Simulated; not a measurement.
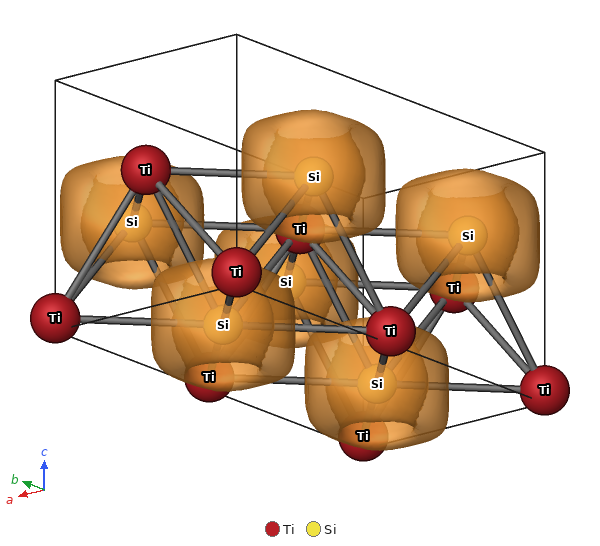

TiSi. Isosurface of the ELF at 0.65 (orange), seen at an oblique angle. Only the valence region is drawn (cores and ρ < 0.01 e/Å³ removed). Sticks mark near contacts.

Space group Cmmm; computed without spin polarisation.

The calculation used an electronic-structure code, DFT r2SCAN, scalar-relativistic, plane waves, PAW.

Core electrons are frozen (PAW), and the valence fields are smoothed inside the atomic spheres.

```yaml
crystal:
  lattice:
    - [3.65267, 0.00000, 0.00000]
    - [0.00000, 7.63085, 0.00000]
    - [0.00000, 0.00000, 4.12011]
  atoms:
    - { symbol: Ti, position: [0.00000, 0.50000, 0.05075] }
    - { symbol: Ti, position: [0.50000, 0.50000, 0.55075] }
    - { symbol: Ti, position: [0.50000, 0.00000, 0.55075] }
    - { symbol: Ti, position: [0.00000, 0.00000, 0.05075] }
    - { symbol: Si, position: [0.00000, 0.75000, 0.55075] }
    - { symbol: Si, position: [0.00000, 0.25000, 0.55075] }
    - { symbol: Si, position: [0.50000, 0.25000, 0.05075] }
    - { symbol: Si, position: [0.50000, 0.75000, 0.05075] }
```

> Describe the localisation domains.

The ELF exceeds this value in four regions wrapped around Si (the valence shell of each), counted in one cell of 8 atoms. Regions shared between cells count once.

Values along the shortest contacts:
Ti–Si (2.64 Å): the ELF peaks at about 0.75 in the valence shell of Si, 0.9 Å from its nucleus, and is about 0.40 at the midpoint. Ti–Ti (2.75 Å): the ELF is about 0.35 at the midpoint.

Run time: the r2SCAN cell relaxation behind this (8 atoms in its input) took 16 min (wall time) on 2 threads of Intel Xeon at 2.7 GHz, with a peak memory of 1 GiB. Command: `dft run input.yaml --threads 2 --pin off --max-ram 5120MiB --backend cpu --events-out ev --progress --plain --runs-dir out`. The host was shared with other jobs. The program was a development build.
